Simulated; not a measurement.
# Na2Te: element swaps in one structure, part 4 of 4

What happens to the structure of Na2Te under Na → Li, Te → O; Na → Rb? Each swap replaces an element on all its sites; cell and atoms are relaxed again.

DFT r2SCAN, scalar-relativistic, plane waves, PAW.

## 10. Full relaxation (Rb2Te)

The COD entry's cell or inner coordinates are ideal or old and differ from later refinements, so a difference from it is no clean test against experiment.

Input file input.yaml:

```yaml
crystal:
  lattice:
    - [0.0, 4.2055852169, 4.2055852169]
    - [4.2055852169, 0.0, 4.2055852169]
    - [4.2055852169, 4.2055852169, 0.0]
  atoms:
    - { symbol: Rb, position: [0.25, 0.25, 0.25] }
    - { symbol: Rb, position: [0.75, 0.75, 0.75] }
    - { symbol: Te, position: [0.0, 0.0, 0.0] }
basis:
  ecutwfc: 500
kpoints:
  mp_grid: { grid: [6, 6, 6] }
hamiltonian:
  xc: r2scan
scf:
  occupations: { method: gaussian, width: 0.02 }
output:
  forces: true
  stress: true
  eigenvalues: true
relax:
  adjacent_minimum: "off"
  f_tol: 0.01
  max_steps: 60
  cell: { stress_tol: 0.1 }
```

Started as:

```sh
dft run input.yaml --threads 1 --pin off --max-ram 2560MiB --backend cpu --events-out ev --progress --plain --runs-dir out
```

The log of the run:

```text
Warning: RAYON_NUM_THREADS=1 ignored (pool sized by the plan → 1); use --threads N
Engine: dft, aarch64-unknown-linux-gnu
Pseudopotentials: kind: paw
Pseudopotential: Rb, paw, valence charge 9, recommended cutoff 500 eV (meta_gga), Rb.paw
Pseudopotential: Te, paw, valence charge 16, recommended cutoff 500 eV (meta_gga), Te.paw
Functional definition: r2SCAN
  parameter k0 = 0.174
  parameter k1 = 0.065
  parameter a1 = 4.9479
  exchange = r2scan_x(k0 = k0, k1 = k1, a1 = a1)
  correlation = r2scan_c
Crystal: 3 atoms, lattice volume = 148.768 Å³
Basis set: ecut = 500 eV, 3767 PW (Γ), exchange–correlation on 180×180×180 points (64 copies of the dense FFT grid, shifted against one another)
Bands: 21, of which v1, the nominal top of the filled ones, is band 17 counted from 1 (16 counted from 0)
Symmetry: 48 space group operations
Space group: Fm-3m (ITA 225), of the structure as read, at distance tolerance 5.3e-5 Å
k-points: 16 of 216
Non-local potential: Rb, projectors of the file, l = 0: 3, l = 1: 2, l = 2: 2
Non-local potential: Te, projectors of the file, l = 0: 2, l = 1: 2, l = 2: 2, l = 3: 2
PAW form: soft (Blöchl's): semilocal exchange-correlation on the pseudo side does not see the compensation charge
PAW frozen core: Rb, regenerated for the run's functional (the file was generated under x = pbe(κ = 0.804, μ = 0.2195149727645171), c = pbe(β = 0.06672455060314922))
PAW frozen core: Te, regenerated for the run's functional (the file was generated under x = pbe(κ = 0.804, μ = 0.2195149727645171), c = pbe(β = 0.06672455060314922))
PAW one-centre angular grid: Rb, 302 points (default); XC on 160 Gauss nodes
PAW one-centre angular grid: Te, 590 points (default); XC on 160 Gauss nodes
Initial density: superposition of atomic densities (neutral atoms: chi_scale 0, normalization atom), corrected by the library's trained network
Initial wavefunctions: pseudopotential atomic-orbital guess
Functional: x = r2scan, c = r2scan; τ floored in thin density (d = 2e-4 eV/Å³)
SCF iter   1: F=—  HF=-13554.398031 eV  |F-HF|=—  |Δ(HF+E_count)|=         —  Δρ=2.67e-3  dr2=7.53e-3  dr2_τ=2.39e-3  ethr=1.77e-3  ⟨swp⟩=7.4  Hψ=1816  notcnv=0
preconditioner: auto → Resta (q_TF=auto, 2.133 Å⁻¹)  ε∞=2.2  [insulator: Δε(μ)=2.473 eV  Ē_g=12.371 eV  σ=0.020 eV  W_gap=1.00  n_scr=26 (ndim 8)  ℏωp=13.6 eV  f_vac=0.177  D(μ)=0.00/eV (n_scr^D=0)  ε∞_Penn≈2.2]
SCF iter   2: F=—  HF=-13554.421814 eV  |F-HF|=—  |Δ(HF+E_count)|=   2.38e-2  Δρ=1.72e-3  dr2=2.13e-3  dr2_τ=1.60e-4  ethr=2.22e-5  ⟨swp⟩=4.0  Hψ=824  notcnv=0
SCF iter   3: F=—  HF=-13554.422526 eV  |F-HF|=—  |Δ(HF+E_count)|=   7.12e-4  Δρ=2.81e-4  dr2=1.20e-4  dr2_τ=4.53e-5  ethr=6.27e-6  ⟨swp⟩=2.6  Hψ=685  notcnv=0
SCF iter   4: F=—  HF=-13554.422496 eV  |F-HF|=—  |Δ(HF+E_count)|=   3.05e-5  Δρ=1.05e-4  dr2=1.29e-5  dr2_τ=2.35e-6  ethr=3.53e-7  ⟨swp⟩=2.0  Hψ=613  notcnv=0
SCF iter   5: F=—  HF=-13554.422565 eV  |F-HF|=—  |Δ(HF+E_count)|=   6.97e-5  Δρ=4.12e-5  dr2=1.56e-6  dr2_τ=7.76e-7  ethr=3.79e-8  ⟨swp⟩=2.0  Hψ=609  notcnv=0
SCF iter   6: F=-13554.422567 eV  HF=-13554.422567 eV  |F-HF|=5.80e-8  |Δ(HF+E_count)|=   1.32e-6  Δρ=6.09e-6  dr2=6.15e-8  dr2_τ=3.19e-9  ethr=2.94e-10  ⟨swp⟩=5.7  Hψ=1984  notcnv=0
SCF 1 converged in 6 iterations: F = -13554.422567 eV  dr2 = 6.15e-8
relax step   1: F+E_penalty+E_count = -13554.42256685 eV  Δ(F+E_penalty+E_count) = +0.000e0 eV  max|allowed force component| = 1.696e-17 eV/Å  Δτ_max = 0.0000 Å  P = +0.702 GPa  Ω = 148.768 Å³  (6 SCF iters, dr2 threshold 1.00e-7 eV, accepted)
Crystal: 3 atoms, lattice volume = 152.238 Å³
Basis set: ecut = 500 eV, 3839 PW (Γ), exchange–correlation on 180×180×180 points (64 copies of the dense FFT grid, shifted against one another)
Initial density: handed on by an earlier stage of this run
Initial wavefunctions: those handed on with the density
iter 1 solved again at ethr=4.29e-7 eV; its pass at ethr=3.10e-3 eV (dr2=1.46e-4 eV) is discarded
SCF iter   1: F=—  HF=-13554.420854 eV  |F-HF|=—  |Δ(HF+E_count)|=         —  Δρ=3.06e-4  dr2=2.13e-4  dr2_τ=2.93e-3  ethr=4.29e-7  ⟨swp⟩=2.5  Hψ=2416  notcnv=0
preconditioner: auto → Resta (q_TF=auto, 2.125 Å⁻¹)  ε∞=2.2  [insulator: Δε(μ)=2.336 eV  Ē_g=12.279 eV  σ=0.020 eV  W_gap=1.00  n_scr=26 (ndim 8)  ℏωp=13.5 eV  f_vac=0.188  D(μ)=0.00/eV (n_scr^D=0)  ε∞_Penn≈2.2]
SCF iter   2: F=—  HF=-13554.433615 eV  |F-HF|=—  |Δ(HF+E_count)|=   1.28e-2  Δρ=2.59e-4  dr2=1.93e-4  dr2_τ=2.19e-6  ethr=4.29e-7  ⟨swp⟩=3.0  Hψ=758  notcnv=0
SCF iter   3: F=—  HF=-13554.433624 eV  |F-HF|=—  |Δ(HF+E_count)|=   9.57e-6  Δρ=8.57e-5  dr2=2.73e-5  dr2_τ=6.29e-7  ethr=4.29e-7  ⟨swp⟩=3.0  Hψ=671  notcnv=0
SCF iter   4: F=—  HF=-13554.433641 eV  |F-HF|=—  |Δ(HF+E_count)|=   1.64e-5  Δρ=7.45e-5  dr2=1.94e-5  dr2_τ=7.12e-7  ethr=8.03e-8  ⟨swp⟩=2.0  Hψ=496  notcnv=0
SCF iter   5: F=—  HF=-13554.433645 eV  |F-HF|=—  |Δ(HF+E_count)|=   3.76e-6  Δρ=6.37e-5  dr2=1.51e-5  dr2_τ=3.15e-7  ethr=5.70e-8  ⟨swp⟩=1.0  Hψ=336  notcnv=0
SCF iter   6: F=—  HF=-13554.433644 eV  |F-HF|=—  |Δ(HF+E_count)|=   9.44e-7  Δρ=3.21e-5  dr2=3.60e-6  dr2_τ=9.05e-8  ethr=4.45e-8  ⟨swp⟩=2.0  Hψ=383  notcnv=0
SCF iter   7: F=-13554.433644 eV  HF=-13554.433644 eV  |F-HF|=1.87e-9  |Δ(HF+E_count)|=   7.14e-8  Δρ=2.08e-6  dr2=1.64e-8  dr2_τ=6.24e-10  ethr=8.82e-10  ⟨swp⟩=4.1  Hψ=1848  notcnv=0
SCF 2 converged in 7 iterations: F = -13554.433644 eV  dr2 = 1.64e-8
relax step   2: F+E_penalty+E_count = -13554.43364364 eV  Δ(F+E_penalty+E_count) = -1.108e-2 eV  max|allowed force component| = 9.946e-17 eV/Å  Δτ_max = 0.0000 Å  P = +0.359 GPa  Ω = 152.238 Å³  energy of the carried Pulay correction = -3.305e-4 eV  (7 SCF iters, dr2 threshold 3.00e-7 eV, accepted)
Crystal: 3 atoms, lattice volume = 156.047 Å³
iter 1 solved again at ethr=4.99e-7 eV; its pass at ethr=3.10e-3 eV (dr2=1.70e-4 eV) is discarded
SCF iter   1: F=—  HF=-13554.422920 eV  |F-HF|=—  |Δ(HF+E_count)|=         —  Δρ=3.29e-4  dr2=2.58e-4  dr2_τ=3.36e-3  ethr=4.99e-7  ⟨swp⟩=2.6  Hψ=2432  notcnv=0
preconditioner: auto → Resta (q_TF=auto, 2.116 Å⁻¹)  ε∞=2.2  [insulator: Δε(μ)=2.296 eV  Ē_g=12.256 eV  σ=0.020 eV  W_gap=1.00  n_scr=26 (ndim 8)  ℏωp=13.3 eV  f_vac=0.194  D(μ)=0.00/eV (n_scr^D=0)  ε∞_Penn≈2.2]
SCF iter   2: F=—  HF=-13554.437764 eV  |F-HF|=—  |Δ(HF+E_count)|=   1.48e-2  Δρ=2.76e-4  dr2=2.29e-4  dr2_τ=2.47e-6  ethr=4.99e-7  ⟨swp⟩=3.0  Hψ=745  notcnv=0
SCF iter   3: F=—  HF=-13554.437774 eV  |F-HF|=—  |Δ(HF+E_count)|=   9.78e-6  Δρ=8.89e-5  dr2=3.22e-5  dr2_τ=8.63e-7  ethr=4.99e-7  ⟨swp⟩=3.0  Hψ=674  notcnv=0
SCF iter   4: F=—  HF=-13554.437791 eV  |F-HF|=—  |Δ(HF+E_count)|=   1.77e-5  Δρ=7.69e-5  dr2=2.24e-5  dr2_τ=7.63e-7  ethr=9.48e-8  ⟨swp⟩=2.6  Hψ=556  notcnv=0
SCF iter   5: F=—  HF=-13554.437796 eV  |F-HF|=—  |Δ(HF+E_count)|=   4.81e-6  Δρ=6.62e-5  dr2=1.71e-5  dr2_τ=3.50e-7  ethr=6.59e-8  ⟨swp⟩=1.0  Hψ=336  notcnv=0
SCF iter   6: F=—  HF=-13554.437795 eV  |F-HF|=—  |Δ(HF+E_count)|=   1.18e-6  Δρ=3.27e-5  dr2=3.93e-6  dr2_τ=9.60e-8  ethr=5.03e-8  ⟨swp⟩=2.0  Hψ=383  notcnv=0
SCF iter   7: F=-13554.437795 eV  HF=-13554.437795 eV  |F-HF|=2.88e-9  |Δ(HF+E_count)|=   5.20e-8  Δρ=1.58e-6  dr2=5.28e-9  dr2_τ=5.81e-10  ethr=8.82e-10  ⟨swp⟩=4.4  Hψ=1833  notcnv=0
SCF 3 converged in 7 iterations: F = -13554.437795 eV  dr2 = 5.28e-9
relax step   3: F+E_penalty+E_count = -13554.43779500 eV  Δ(F+E_penalty+E_count) = -4.151e-3 eV  max|allowed force component| = 9.792e-17 eV/Å  Δτ_max = 0.0000 Å  P = +0.028 GPa  Ω = 156.047 Å³  energy of the carried Pulay correction = -6.846e-4 eV  (7 SCF iters, dr2 threshold 3.00e-7 eV, accepted)
Initial wavefunctions: pseudopotential atomic-orbital guess (no wavefunctions were taken with the density)
iter 1 solved again at ethr=2.24e-7 eV; its pass at ethr=3.10e-3 eV (dr2=7.60e-5 eV) is discarded
SCF iter   1: F=—  HF=-13554.438505 eV  |F-HF|=—  |Δ(HF+E_count)|=         —  Δρ=5.29e-5  dr2=4.45e-7  dr2_τ=3.50e-6  ethr=2.24e-7  ⟨swp⟩=4.9  Hψ=3128  notcnv=0
preconditioner: auto → Resta (q_TF=auto, 2.116 Å⁻¹)  ε∞=2.2  [insulator: Δε(μ)=2.296 eV  Ē_g=12.286 eV  σ=0.020 eV  W_gap=1.00  n_scr=26 (ndim 8)  ℏωp=13.3 eV  f_vac=0.189  D(μ)=0.00/eV (n_scr^D=0)  ε∞_Penn≈2.2]
SCF iter   2: F=—  HF=-13554.438550 eV  |F-HF|=—  |Δ(HF+E_count)|=   4.57e-5  Δρ=2.78e-5  dr2=1.24e-7  dr2_τ=2.08e-7  ethr=1.31e-9  ⟨swp⟩=2.0  Hψ=512  notcnv=0
SCF iter   3: F=—  HF=-13554.438547 eV  |F-HF|=—  |Δ(HF+E_count)|=   3.27e-6  Δρ=1.23e-6  dr2=9.78e-10  dr2_τ=3.03e-10  ethr=3.64e-10  ⟨swp⟩=2.0  Hψ=528  notcnv=0
SCF iter   4: F=-13554.438547 eV  HF=-13554.438547 eV  |F-HF|=1.96e-10  |Δ(HF+E_count)|=   6.24e-9  Δρ=1.93e-7  dr2=6.02e-11  dr2_τ=6.77e-12  ethr=1.00e-12  ⟨swp⟩=7.4  Hψ=1999  notcnv=0
SCF 4 converged in 4 iterations: F = -13554.438547 eV  dr2 = 6.02e-11
relax step   4: F+E_penalty+E_count = -13554.43854717 eV  Δ(F+E_penalty+E_count) = -7.522e-4 eV  max|allowed force component| = 1.118e-16 eV/Å  Δτ_max = 0.0000 Å  P = +0.030 GPa  Ω = 156.047 Å³  stress off target by 3.02e-2 GPa  SCF on the basis re-selected at this cell (its energy is not comparable with the rows above)  (4 SCF iters)
basis re-selected at this cell: Δ(F+E_penalty+E_count) = -7.522e-4 eV, ΔP = +0.003 GPa vs the last step (what re-selecting the basis moved, of the pressure what is left beyond the Pulay correction that the steps carried, after the strain that the cell walked since its last selection, with what the two solves' SCF thresholds leave and, on support functions, any second-order correction that the steps lacked; it is no measure of the basis error at this ecutwfc). This SCF's stress stands 3.02e-2 GPa from its target on what of the cell is left free (relax.cell.stress_tol is 1.00e-1 GPa) and its largest allowed force component is 1.12e-16 eV/Å (relax.f_tol is 1.00e-2 eV/Å): within both
SCF converged after 4 iterations
Free energy (F): -13554.438547 eV
Harris-Foulkes:  -13554.438547 eV  (|F-HF|=1.96e-10)
Internal energy: -13554.438547 eV  (E = F + TS)
E sigma→0 (E₀):  -13554.438547 eV
Fermi energy:    3.737387 eV
--- Per-component energies (eV) ---
  E_band       = -521.123211
  E_kinetic    = 567.135279
  E_local      = -3099.245979  (includes V_loc(G=0)·N_el)
  E_nonlocal   = 34.441941
  E_hartree    = 1417.791947
  E_xc         = -365.318335
  E_vxc        = -414.575775  (∫ρ·V_xc dr)
  E_paw        = -9956.808599  (= ΣΔE_a)
  E_vpaw       = -467.874763  (= ΣTr[D̂ρ^β])
  E_aug_tail   = -0.000038  (compensation charges beyond the density's cutoff)
  E_vtau       = 23.412665  (kinetic-family band-sum trace: ∫τ·v_τ [+ j·A + Jᵃ·Aᵃ] dr)
  E_ewald      = -2152.425764
  E_core_change = -0.008999  (= ΣΔE_core)
  E_smearing   = -0.000000  (= −TS)
  E_closure    = 0.000000  (closes the sum)
  Σ components = -13554.438547   (vs F -13554.438547, Δ=0.00e0)
--- Forces (eV/Å), atoms counted from 1 ---
  atom   1  Rb    -0.00000000     0.00000000     0.00000000
  atom   2  Rb     0.00000000    -0.00000000    -0.00000000
  atom   3  Te    -0.00000000     0.00000000     0.00000000
  max |Σ_I F_I| component: 2.78e-17 eV/Å
--- Stress (GPa, compression-positive) ---
        0.030236       0.000000      -0.000000
       -0.000000       0.030236       0.000000
       -0.000000       0.000000       0.030236
  P = ⅓ Tr σ = 0.0302 GPa (0.302 kbar)
--- Band table (eV; the first three rows and the last of 16) ---
  k-point 0: bands = ["-32.3624", "-32.3624", "-32.3624", "-32.3581", "-32.3581", "-24.8083", "-24.7712", "-8.4297", "-8.4297", "-8.4297", "-8.2582", "-8.2582", "-8.2582", "-6.1921", "2.3909", "2.3909", "2.3909", "4.8851", "7.4124", "7.4124", "9.4279"]
  k-point 1: bands = ["-32.3624", "-32.3624", "-32.3624", "-32.3581", "-32.3581", "-24.8058", "-24.7736", "-8.4272", "-8.4198", "-8.4198", "-8.2966", "-8.2712", "-8.2712", "-6.1402", "2.2478", "2.4211", "2.4211", "5.3582", "7.4418", "7.4418", "8.7925"]
  k-point 2: bands = ["-32.3624", "-32.3624", "-32.3624", "-32.3581", "-32.3581", "-24.7988", "-24.7802", "-8.4373", "-8.3917", "-8.3917", "-8.3516", "-8.3053", "-8.3053", "-6.0435", "2.0779", "2.4827", "2.4827", "6.2276", "7.5637", "7.5637", "7.7971"]
  k-point 15: bands = ["-32.3624", "-32.3624", "-32.3624", "-32.3581", "-32.3581", "-24.7923", "-24.7861", "-8.6035", "-8.4900", "-8.4172", "-8.2934", "-8.2240", "-8.2128", "-5.9529", "2.0458", "2.3994", "2.5815", "5.9042", "7.3866", "8.0710", "8.5645"]
--- Relaxed structure (3 steps of the walk, 3 accepted, 1 SCFs on fresh bases) ---
  F+E_penalty+E_count = -13554.43854717 eV   max|allowed force component| = 1.118e-16 eV/Å   (the final SCF, on the basis selected at the relaxed cell)
  cell:  # Å, volume = 156.0468 Å³
    - [3.0572232197373543e-34, 4.273086117071986, 4.273086117071986]
    - [4.273086117071986, 1.9266875499386447e-34, 4.273086117071986]
    - [4.273086117071986, 4.273086117071986, -2.1496100763778273e-34]
  atoms:
    - { symbol: Rb, position: [0.25, 0.25, 0.25] }
    - { symbol: Rb, position: [0.7499999999999999, 0.7499999999999999, 0.7499999999999999] }
    - { symbol: Te, position: [3.4473139620748664e-34, -3.5618004036197877e-34, -2.1370802421718726e-34] }
```

Run time: 28 s. Hardware: 1 thread of Arm Neoverse V2, shared host; peak memory 0.78 GiB.

Relaxation path:

```csv
step,E - E(step 1) (eV/cell),largest force component (eV/Å),pressure (GPa),volume (Å³)
1,0.0000,0.0000,0.70,148.77
2,-0.0111,0.0000,0.36,152.24
3,-0.0152,0.0000,0.03,156.05
4,-0.0160,0.0000,0.03,156.05
```

Step 1 is the start. Step 4 repeats the geometry before it on a plane-wave basis chosen anew for that cell, so its energy need not be comparable with the rows above.

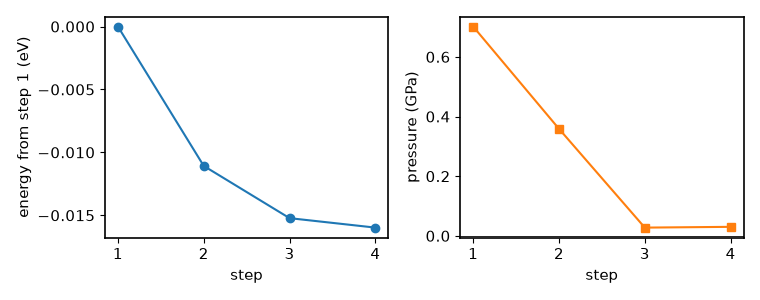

Energy and pressure along the relaxation.

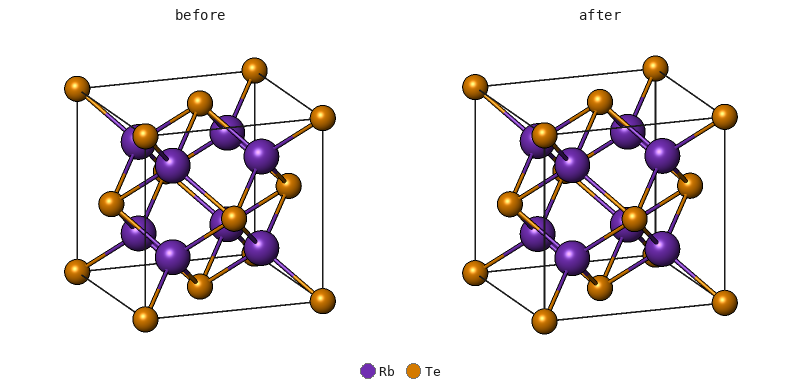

Before and after, at one scale.

Lengths and angles in the start's conventional setting:

|  | before | after | change |
| --- | --- | --- | --- |
| a (Å) | 8.411 | 8.546 | +1.6 % |
| b (Å) | 8.411 | 8.546 | +1.6 % |
| c (Å) | 8.411 | 8.546 | +1.6 % |
| volume (Å³/atom) | 49.59 | 52.02 | +4.9 % |
| shortest distance (Å) | 3.642 | 3.701 | +1.6 % |
| space group (0.01 Å) | Fm-3m | Fm-3m | same |

The run keeps the 48 symmetry operations of the start, so it could not have lowered the symmetry.

## 11. Seeking the band edges (Rb2Te)

Input file input.yaml:

```yaml
crystal:
  lattice:
    - [0.0, 4.2730861171, 4.2730861171]
    - [4.2730861171, 0.0, 4.2730861171]
    - [4.2730861171, 4.2730861171, 0.0]
  atoms:
    - { symbol: Rb, position: [0.25, 0.25, 0.25] }
    - { symbol: Rb, position: [0.75, 0.75, 0.75] }
    - { symbol: Te, position: [0.0, 0.0, 0.0] }
basis:
  ecutwfc: 500
kpoints:
  mp_grid: { grid: [6, 6, 6] }
  band_path: { path: [VBM, CBM], npoints: 2 }
hamiltonian:
  xc: r2scan
scf:
  occupations: { method: gaussian, width: 0.02 }
output:
  forces: true
  stress: true
  eigenvalues: true
checkpoint:
  read: start.run
  write: ck
  compress: false
  write_wavefunctions: false
  write_every: 100000
```

Started as:

```sh
dft run input.yaml --threads 1 --pin off --max-ram 2560MiB --backend cpu --events-out ev --progress --plain --runs-dir out
```

The log of the run, cut to the lines that bear on the results:

```text
[...]
SCF converged after 2 iterations
Free energy (F): -13554.438547 eV
[...]
E sigma→0 (E₀):  -13554.438547 eV
Fermi energy:    3.737389 eV
[...]
--- Forces (eV/Å), atoms counted from 1 ---
  atom   1  Rb    -0.00000000    -0.00000000     0.00000000
  atom   2  Rb     0.00000000     0.00000000     0.00000000
  atom   3  Te     0.00000000    -0.00000000     0.00000000
[...]
--- Stress (GPa, compression-positive) ---
        0.030241       0.000000       0.000000
        0.000000       0.030241      -0.000000
       -0.000000      -0.000000       0.030241
  P = ⅓ Tr σ = 0.0302 GPa (0.302 kbar)
--- Band table (eV; the first three rows and the last of 16) ---
  k-point 0: bands = ["-32.3624", "-32.3624", "-32.3624", "-32.3581", "-32.3581", "-24.8084", "-24.7712", "-8.4297", "-8.4297", "-8.4297", "-8.2583", "-8.2583", "-8.2583", "-6.1921", "2.3909", "2.3909", "2.3909", "4.8851", "7.4124", "7.4124", "9.4279"]
[...]
```

Wall time 14 s (1 thread of Arm Neoverse V2, shared host); peak memory 0.77 GiB.

Valence top (0.000, 0.500, 0.500), conduction bottom (0.000, 0.000, 0.000) in fractional k; the gap is 2.296 eV.

## 12. Side by side

Lengths are those of the vectors of the cell that was run:

| swap | formula | volume (Å³/atom) | a (Å) | b (Å) | c (Å) | gap (eV) | space group | ΔH_f (eV/atom) |
| --- | --- | --- | --- | --- | --- | --- | --- | --- |
| none | Na2Te | 32.13 | 5.147 | 5.147 | 5.147 | 2.67 d | Fm-3m (225) | -1.128 |
| Na → Li, Te → O | Li2O | 7.97 | 3.234 | 3.234 | 3.234 | 5.77 i | Fm-3m (225) | -1.982 |
| Na → Rb | Rb2Te | 52.02 | 6.043 | 6.043 | 6.043 | 2.30 i | Fm-3m (225) | -1.207 |

Lengths are those of the computed cell. Gaps are Kohn-Sham gaps over the whole zone (d direct, i indirect). ΔH_f is taken against the elements in their standard states, computed with the same functional; temperature and zero-point motion are left out.

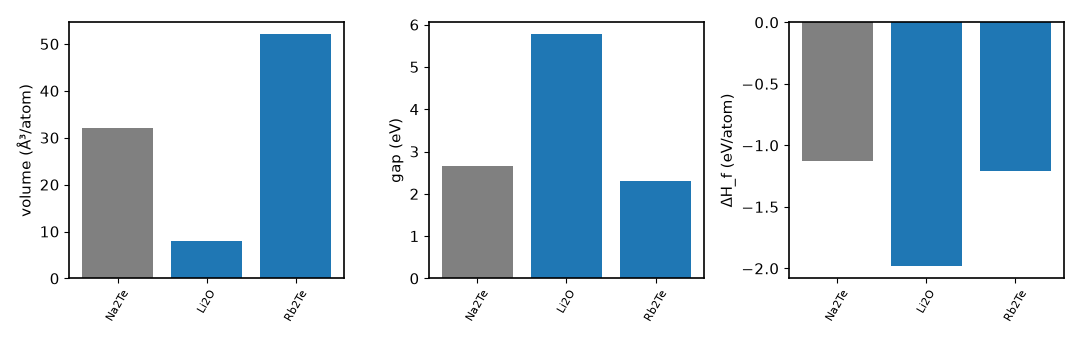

Volume, gap and formation energy of each crystal; the start is grey.

## 13. Summary of results

The summary covers parts 1 to 4.

| quantity | value |
| --- | --- |
| Na → Li, Te → O (Li2O) | 7.97 Å³/atom, gap 5.77 eV, ΔH_f -1.98 eV/atom |
| Na → Rb (Rb2Te) | 52.02 Å³/atom, gap 2.30 eV, ΔH_f -1.21 eV/atom |

What this shows: Per atom and against the relaxed parent, Rb2Te is the largest of the new crystals (+61.9 %) and Li2O the smallest (-75.2 %). All keep a gap; it moves most in Li2O, from 2.67 to 5.77 eV. Li2O has the lowest formation energy in this structure (-1.98 eV/atom). A negative value alone does not show stability: other structures and competing compounds were not computed. Spin-orbit coupling is left out, which matters for the bands of Te.
